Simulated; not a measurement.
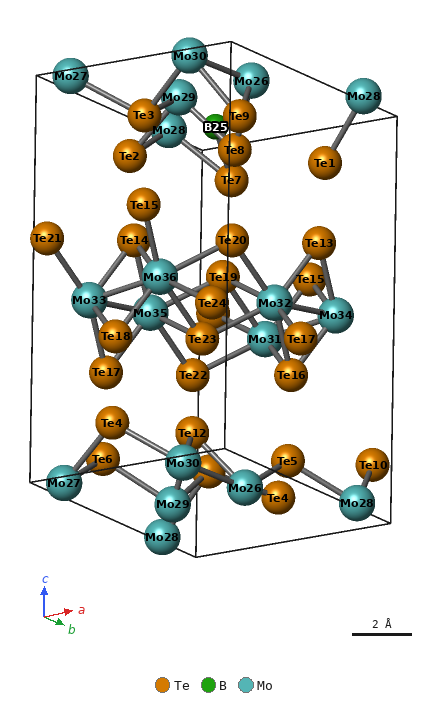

**Figure 1.** The input geometry (ball-and-stick view of the cell of the calculation, seen at an oblique angle; atoms are numbered from 1 in the order of the input). An atom can appear more than once, as a periodic image.

**Mo₁₁BTe₂₄: single-point calculation (part 1 of 2)**

System: Mo₁₁BTe₂₄ (defect cell, 36 atoms in the cell).
Method: DFT PBE, scalar-relativistic, plane waves, PAW, spin-polarised.

The structure derives from a Materials Project entry. Figures and captions count atoms from 1; the log counts them from 0 in places.

Log:
```
Warning: checkpoint.read: spin seed differs: saved 3528aa1f6492…, current 3be25e9ed831…; the loaded state replaces the seed-built initial guess (but the starting_ns of a DFT+U solve that opens without the state's occupation matrices), so the run may converge into the producing seed's basin, or, where the symmetry group that follows from this deck's starting moments and starting_ns does not hold the saved magnetisation, lose that magnetisation at its first build. Where atoms have moved since the state was saved, this difference can also decide whether moments are moved with them. A self-consistent run of this deck without the state starts from its starting moments and, under a DFT+U term, its starting_ns
scf.n_extra_bands = 14 over 271 filled bands (N_el = 541.0): the run solves 285 bands
Engine: dft, x86_64-unknown-linux-gnu
Pseudopotentials: kind: paw
Pseudopotential: Te, paw, valence charge 16, recommended cutoff 420 eV (normal), Te.paw
Pseudopotential: B, paw, valence charge 3, recommended cutoff 420 eV (normal), B.paw
Pseudopotential: Mo, paw, valence charge 14, recommended cutoff 420 eV (normal), Mo.paw
Functional definition: PBE
  parameter kappa = 0.804
  parameter beta = 0.06672455060314922
  exchange = pbe_x(kappa = kappa, mu = beta*pi^2/3)
  correlation = pbe_c(beta = beta)
Crystal: 36 atoms, lattice volume = 988.345 Å³
Basis set: ecut = 420 eV, 19287 PW (Γ), exchange–correlation on 100×128×200 points (8 copies of the dense FFT grid, shifted against one another)
Bands: 285, of which v1, the nominal top of the filled ones, is band 271 counted from 1 (270 counted from 0)
Symmetry: 1 space group operations
Space group: P1 (ITA 1), of the structure as read, at distance tolerance 1.0e-4 Å
k-points: 2
Non-local potential: Te, projectors of the file, l = 0: 2, l = 1: 2, l = 2: 2, l = 3: 2
Non-local potential: B, projectors of the file, l = 0: 2, l = 1: 2, l = 2: 1
Non-local potential: Mo, projectors of the file, l = 0: 3, l = 1: 2, l = 2: 2, l = 3: 1
PAW form: soft (Blöchl's): semilocal exchange-correlation on the pseudo side does not see the compensation charge
PAW one-centre angular grid: Te, 590 points (default); XC on 64 Gauss nodes
PAW one-centre angular grid: B, 110 points (default); XC on 64 Gauss nodes
PAW one-centre angular grid: Mo, 590 points (default); XC on 64 Gauss nodes
Initial density: read from a saved state, or passed on in memory by an earlier SCF of this step, an earlier step, the calling program or the single point that the run made first
Stability of the state it starts from, as read at its close in the collinear treatment: not read negative (Ritz values of 1 − χ₀K, real part plus size of imaginary part, from 0.98 to 1.0, by its mixing steps under no symmetry); its run was given moments
Initial wavefunctions: pseudopotential atomic-orbital guess
Functional: x = pbe(κ = 0.804, μ = 0.2195149727645171), c = pbe(β = 0.06672455060314922)
iter 1 solved again at ethr=4.69e-8 eV; its pass at ethr=3.10e-3 eV (dr2=2.54e-4 eV) is discarded
SCF iter   1: F=—  HF=-222197.975957 eV  |F-HF|=—  |Δ(HF+E_count)|=         —  Δρ=7.22e-7 (↑7.18e-7 ↓7.22e-7)  dr2=5.72e-8  dr2_m=3.94e-12  M=0.000 μB ∫|m|=0.000 μB  β_m=0.30  ethr=4.69e-8  ⟨swp⟩=5.0  Hψ=9068  notcnv=0
preconditioner: auto → Resta (q_TF=auto, 2.468 Å⁻¹)  ε∞=10.6  [insulator: Δε(μ)=0.163 eV  Ē_g=5.567 eV  σ=0.050 eV  W_gap=0.98  n_scr=248 (ndim 8)  ℏωp=17.2 eV  f_vac=0.084  D(μ)=1.70/eV (n_scr^D=2)  ε∞_Penn≈10.6]
spin=Collinear: Resta preconditioning applied to the charge; magnetization (m = ρ↑ − ρ↓) channel mixes plain (no charge-response kernel on spin).
SCF iter   2: F=—  HF=-222197.975338 eV  |F-HF|=—  |Δ(HF+E_count)|=   6.18e-4  Δρ=4.48e-7 (↑4.48e-7 ↓4.44e-7)  dr2=1.91e-8  dr2_m=2.66e-12  M=0.000 μB ∫|m|=0.000 μB  β_m=0.43  ethr=1.06e-11  ⟨swp⟩=7.0  Hψ=4631  notcnv=0
SCF iter   3: F=-222197.975338 eV  HF=-222197.975338 eV  |F-HF|=9.90e-10  |Δ(HF+E_count)|=   2.21e-9  Δρ=2.86e-7 (↑2.80e-7 ↓2.86e-7)  dr2=9.24e-9  dr2_m=1.70e-12  M=0.000 μB ∫|m|=0.000 μB  ethr=3.53e-12  ⟨swp⟩=1.0  Hψ=2678  notcnv=0
SCF 1 converged in 3 iterations: F = -222197.975338 eV  dr2 = 9.24e-9
  greatest PAW one-centre occupation: 0.998 electrons in one spin orbital (limit 2), on the Mo atom at site 28 (counted from 0), in its partial waves of l = 0
NSCF: frozen V_eff on 2 k-points
SCF converged after 3 iterations
Stability not told: the check came to no verdict; the value that it reports is 3.1e-1 (residual 1.6e-6): no lower mode is shown, and none is ruled out
Magnetization: 0.0000 μB (270.5000 up, 270.5000 down)
Absolute magnetization: 0.0000 μB (∫|ρ↑−ρ↓|, with the PAW one-centre terms)
Spin contamination: 0.0000 ħ² per cell (⟨S²⟩ above its minimum at these occupations)
Per-site moments (μB) at R_I (Å): [(-2.2168977204705746e-7, 1.1007329992701795), (-4.306921139463369e-8, 1.1129374490177966), (-7.385215923211497e-8, 1.1591028629540994), (-9.772334348548876e-8, 1.1540051363845945), (-3.411419914419189e-8, 1.139862863990774), (-6.765703050774151e-9, 1.1522698867046863), (1.8965723554312208e-8, 0.9241849801650531), (6.72427873182216e-8, 0.977238817795942), (6.964526254057883e-9, 1.1161150033515368), (-7.227253129903839e-8, 1.1018716493351532), (-2.4550532617387935e-8, 0.9420285484078121), (-3.688766545011645e-8, 1.1117716044522294), (-2.9659886202400007e-9, 1.1138074020786475), (3.7601525222288277e-10, 1.1152255303365204), (3.745880695378166e-9, 1.117196365220444), (6.28139544318213e-10, 1.1141322139973802), (-1.9228656645172702e-9, 1.1145056221354017), (1.9614935296465174e-9, 1.1168735625637896), (-2.520485499294256e-9, 1.1676328884786442), (2.7449962494206956e-10, 1.1701528194922282), (8.155935754310354e-9, 1.1679135534344203), (-1.9348044899922652e-10, 1.1714722096687313), (-3.3006617716250686e-9, 1.1665413683613586), (-3.272049507666059e-9, 1.1709275104039112), (-7.537064753781446e-8, 0.8725766746066118), (-1.9441273095648655e-6, 1.101510772821421), (-9.122812372210794e-7, 1.1133065404601665), (7.082003477646056e-7, 0.9546237898460486), (1.0466784771431772e-6, 0.8725766746066118), (1.4674926901343643e-6, 1.1007329992701795), (-4.7882693360849784e-8, 1.1141322139973802), (5.677546684551086e-8, 1.1145056221354017), (3.994891829500287e-8, 1.1168735625637896), (1.2261965560045598e-8, 1.117196365220444), (-5.630661891270348e-8, 1.1138074020786475), (-1.3083985604559632e-8, 1.1152255303365204)]
Free energy (F): -222197.975338 eV
Harris-Foulkes:  -222197.975338 eV  (|F-HF|=9.90e-10)
Internal energy: -222197.973214 eV  (E = F + TS)
E sigma→0 (E₀):  -222197.974276 eV
Entropy (-TS):   -0.002124 eV (-0.059 meV/atom)
Fermi energy:    10.891784 eV
--- Per-component energies (eV) ---
  E_band       = -7666.571110
  E_kinetic    = 9234.326239
  E_local      = -52093.937458  (includes V_loc(G=0)·N_el)
  E_nonlocal   = -5853.408110
  E_hartree    = 28408.465003
  E_xc         = -5031.820677
  E_vxc        = -5054.782524  (∫ρ·V_xc dr)
  E_paw        = -147196.553595  (= ΣΔE_a)
  E_vpaw       = -10715.691814  (= ΣTr[D̂ρ^β])
  E_aug_tail   = -0.003894  (compensation charges beyond the density's cutoff)
  E_ewald      = -49665.040722
  E_smearing   = -0.002124  (= −TS)
  E_closure    = -0.000000  (closes the sum)
  Σ components = -222197.975338   (vs F -222197.975338, Δ=0.00e0)
--- Forces (eV/Å), atoms counted from 1 ---
  atom   1  Te    -0.01617464     0.02271664     0.01259819
  atom   2  Te     0.02978077    -0.01057188    -0.01971739
  atom   3  Te     0.01873386    -0.01206412    -0.01074977
  atom   4  Te    -0.01536510     0.00481119     0.00015949
  atom   5  Te     0.00266100    -0.00741289     0.01307460
  atom   6  Te    -0.00690160     0.02237368    -0.00358606
  atom   7  Te     0.00321695    -0.01434259    -0.02516200
  atom   8  Te     0.01444264    -0.00406127     0.01892860
  atom   9  Te    -0.00365210     0.03282876    -0.00364864
  atom  10  Te    -0.00788423     0.00143424     0.00306456
  atom  11  Te    -0.00905769    -0.00971102    -0.02646796
  atom  12  Te     0.00837310     0.00172995     0.00139743
  atom  13  Te    -0.00178246     0.00032555     0.00494438
  atom  14  Te    -0.00060819     0.00260649     0.00241763
  atom  15  Te     0.00026646    -0.00023306     0.00201628
  atom  16  Te    -0.00185955    -0.00412042    -0.00201337
  atom  17  Te    -0.00228060     0.00088017    -0.00005057
  atom  18  Te    -0.00105364     0.00128175    -0.00055641
  atom  19  Te    -0.00045578    -0.00080913    -0.00107979
  atom  20  Te    -0.00306976    -0.00094906    -0.00013659
  atom  21  Te    -0.00058166     0.00067927     0.00499034
  atom  22  Te    -0.00147451     0.00047415    -0.00191652
  atom  23  Te     0.00000360    -0.00233059     0.00049564
  atom  24  Te    -0.00042835     0.00195387    -0.00238757
  atom  25  B      0.01350114     0.00823802     0.00898447
  atom  26  Mo    -0.01411164     0.02321011    -0.02538315
  atom  27  Mo     0.01501455     0.02907313     0.03137563
  atom  28  Mo     0.01701437    -0.04262933    -0.00646346
  atom  29  Mo    -0.02745942    -0.02196135     0.03060651
  atom  30  Mo    -0.00248991    -0.02341535     0.00148501
  atom  31  Mo    -0.00148601     0.00052606     0.00251064
  atom  32  Mo     0.00162292    -0.00017929    -0.00144981
  atom  33  Mo     0.00168697    -0.00194332     0.00016481
  atom  34  Mo    -0.00288215    -0.00340410    -0.00390885
  atom  35  Mo    -0.00579713     0.00359893    -0.00231170
  atom  36  Mo     0.00055186     0.00138885    -0.00222299
  max |Σ_I F_I| component: 1.41e-5 eV/Å
--- Band table (eV) ---
  k-point 0 ↑: bands = ["-50.3324", "-50.3141", "-50.3102", "-50.2961", "-50.2817", "-50.2796", "-50.2669", "-50.1955", "-50.0776", "-50.0416", ... 75 levels left out ..., "-26.0195", "-26.0187", "-26.0166", "-26.0162", "-26.0143", "-26.0087", "-26.0079", "-26.0017", "-25.9993", "-25.9898", "-25.9864", "-25.9828", "-25.9820", "-25.9742", "-25.9693", "-25.9685", "-25.9647", "-25.9630", "-25.9620", "-25.9572", "-25.9523", "-25.9521", "-25.9474", "-25.9347", "-25.9334", "-25.9290", "-25.9218", "-25.9195", "-25.9171",
      "-25.9152", "-25.9126", "-25.9104", "-25.9059", "-25.9038", "-25.9012", "-25.9000", "-25.8971", "-25.8878", "-25.8840", "-25.8073", "-25.7941", "-25.7399", "-25.7274", "-25.6902", "-25.6530", "-25.6409", "-24.5919", "-24.5910", "-24.5868", "-24.5829", "-24.5629", "-24.5008", "-24.4484", "-24.4387", "-24.4142", "-24.3950", "-24.3930", "-24.3902", "-24.3614", "-24.3591", "-24.3580", "-24.3401", "-24.3273", "-24.2971", "-24.2753", "-24.2590", "-24.2360", "-24.2330", "-24.2276",
      "-24.2089", "-24.1778", "-24.1549", "-24.1526", "-24.1448", "-24.1304", "-24.0935", "-24.0784", "-24.0593", "-23.8984", "-2.3287", "-1.9903", "-1.4074", "-1.1414", "-1.0267", "-0.9276", "-0.6695", "-0.6494", "-0.5444", "-0.4965", "-0.3163", "-0.3050", "-0.2675", "-0.2334", "-0.1761", "-0.1557", "-0.1472", "-0.0377", "-0.0098", "0.0993", "0.3005", "0.3069", "0.3485", "0.4477", "3.6141", "5.1528", "5.2540", "5.3910", "5.6065", "5.7163",
      "5.7304", "5.8033", "5.9159", "6.0154", "6.1508", "6.1795", "6.1909", "6.2470", "6.3868", "6.3947", "6.4257", "6.4365", "6.6657", "6.6882", "6.6971", "6.7744", "6.8523", "6.8827", "6.9402", "7.0417", "7.1076", "7.1450", "7.2937", "7.3280", "7.4147", "7.5528", "7.6180", "7.6752", "7.7544", "7.7807", "7.7974", "7.8505", "7.8994", "7.9465", "8.0791", "8.1885", "8.2837", "8.3040", "8.3654", "8.4011",
      "8.4991", "8.5402", "8.5475", "8.5962", "8.7559", "8.8333", "8.9784", "9.0252", "9.0341", "9.0468", "9.0795", "9.1266", "9.1672", "9.1982", "9.2177", "9.3749", "9.4245", "9.4367", "9.4678", "9.5078", "9.5180", "9.5263", "9.5759", "9.7126", "9.7751", "9.7943", "9.8309", "9.9386", "10.0025", "10.1369", "10.1823", "10.2321", "10.3610", "10.4590", "10.5663", "10.8111", "11.0001", "11.1793", "11.2681", "11.3457",
      "11.4110", "11.4947", "11.5302", "11.7585", "11.7718", "11.8725", "12.0179", "12.0837", "12.1661", "12.1845", "12.2459"]
```

Timing: the run behind this (36 atoms in its input, 3 SCF iterations) needed 75 s on 8 threads of Intel Xeon Platinum 8375C (Ice Lake), with a peak memory of 6.2 GiB. Launch command: `dft run input.yaml --threads 8 --pin off --max-ram 16384MiB --backend cpu --events-out ev --progress --plain --runs-dir out`. The host was shared, and the program was a development build.
